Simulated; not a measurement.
System: MnSn₂, space group I4/mcm (No. 140).

Starting cell:
```xyz
6
Lattice="-3.2530 3.2530 2.6594 3.2530 -3.2530 2.6594 3.2530 3.2530 -2.6594" Properties=species:S:1:pos:R:3 pbc="T T T"
Mn    0.0000    0.0000    3.9892
Mn    0.0000    0.0000    1.3297
Sn    4.3231    1.0701    0.0000
Sn    2.1829    1.0701    2.6594
Sn   -1.0701    2.1829    2.6594
Sn    1.0701    2.1829    0.0000
```

Input of one of the runs behind the figure:
```
crystal:
  lattice:
    - [-3.323, 3.323, 2.7125]
    - [3.323, -3.323, 2.7125]
    - [3.323, 3.323, -2.7125]
  atoms:
    - { symbol: Mn, position: [0.75, 0.75, 0.0], spin: 2.79 }
    - { symbol: Mn, position: [0.25, 0.25, 0.0], spin: 2.79 }
    - { symbol: Sn, position: [0.159, 0.659, 0.818] }
    - { symbol: Sn, position: [0.659, 0.841, 0.5] }
    - { symbol: Sn, position: [0.841, 0.341, 0.182] }
    - { symbol: Sn, position: [0.341, 0.159, 0.5] }
basis:
  ecutwfc: 420
kpoints:
  mp_grid: { grid: [8, 8, 8] }
hamiltonian:
  xc: pbesol
scf:
  occupations: { method: gaussian, width: 0.1 }
output:
  forces: true
  stress: true
  eigenvalues: true
  populations: true
magnetization:
  spin_polarized: true
relax:
  adjacent_minimum: "off"
  f_tol: 0.005
  max_steps: 80
  cell: { stress_tol: 0.05 }
```

Command:
```bash
dft run input.yaml --threads 1 --pin off --max-ram 2560MiB --backend cpu --events-out ev --progress --plain --runs-dir out
```

Method: third-order Birch-Murnaghan fit to density functional energies at scaled volumes of the given relaxed cell, shape and atoms relaxed at each volume (as far as symmetry leaves them free); energies count from the fitted minimum; plane waves with PAW datasets, Γ-centred k mesh. Level: PBEsol, collinear spin. The state reached is ferromagnetic.

- wave cutoff: 420 eV
- k mesh: 8×8×8
- occupations: Gaussian
- smearing width: 0.1 eV

Describe the result: the energy above the minimum and pressure against volume. The volume takes the values 17.073, 17.636, 18.199, 18.762, 19.325, 19.887 Å³/atom.

A third-order Birch–Murnaghan fit gives V0 = 18.77 Å³/atom, B0 = 94.1 GPa and B′ = 5.8. The energy above the minimum is 55.5 meV/atom at volume 17.073 Å³/atom and 17.1 meV/atom at 19.887 Å³/atom; the lowest computed point is at volume 18.762 Å³/atom (−0.1 meV/atom). The pressure falls from 11.49 GPa at volume 17.073 Å³/atom to −4.39 GPa at 19.887 Å³/atom, and changes sign near 18.76 Å³/atom. The solid is metallic at every point.

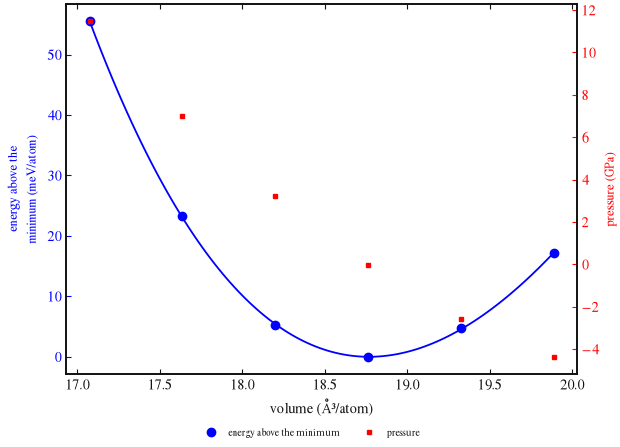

Wall time of the runs with 6 atoms in the input, where recorded: PBEsol fixed-volume relaxation (5 runs), 3.3 to 3.6 min each; PBEsol cell relaxation, 5.3 min. They ran on one thread of Intel Xeon Platinum 8259CL (Skylake/Cascade Lake). The times give a sense of scale, and aren't a controlled comparison. The hosts were shared, and the program was a development build.
